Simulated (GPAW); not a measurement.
GeAs, space group I4mm (No. 107), a = 3.733 Å, b = 3.733 Å, c = 6.058 Å, α = 90.00°, β = 90.00°, γ = 90.00°

```json
{"site": "As", "Wyckoff": "2a", "x": "0.0000", "y": "0.0000", "z": "0.4159"}
{"site": "Ge", "Wyckoff": "2a", "x": "0.5000", "y": "0.5000", "z": "0.4981"}
```

Origin: a cell listed in the Materials Project, as set up for an electronic-structure calculation.

**Describe the coordination of Ge.**

GeAs5: a slightly distorted square pyramid (coordination number 5, S = 0.27; next best trigonal bipyramid, S = 5.8). Bonds: 1 × Ge–As 2.53 Å and 4 × Ge–As 2.69 Å. The next neighbour, not counted, lies at 3.53 Å.

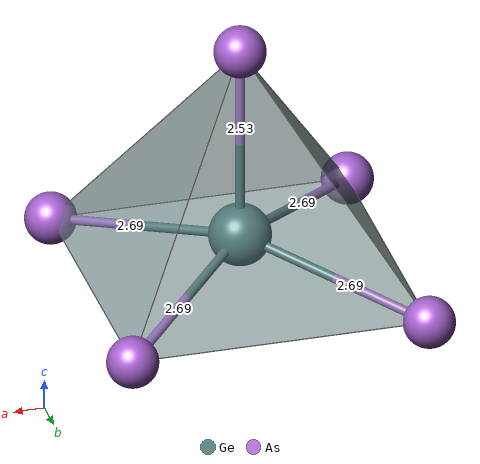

The polyhedron about Ge. Continuous shape measures are computed against ideal polyhedra (0 is ideal; above about 3 the distortion is strong).

Time and hardware: a run of the PBE single point behind this (2 atoms in its input) took 17 s of wall time on one thread of Intel Xeon 6975P-C (Granite Rapids). The host was shared, so the time is rough.
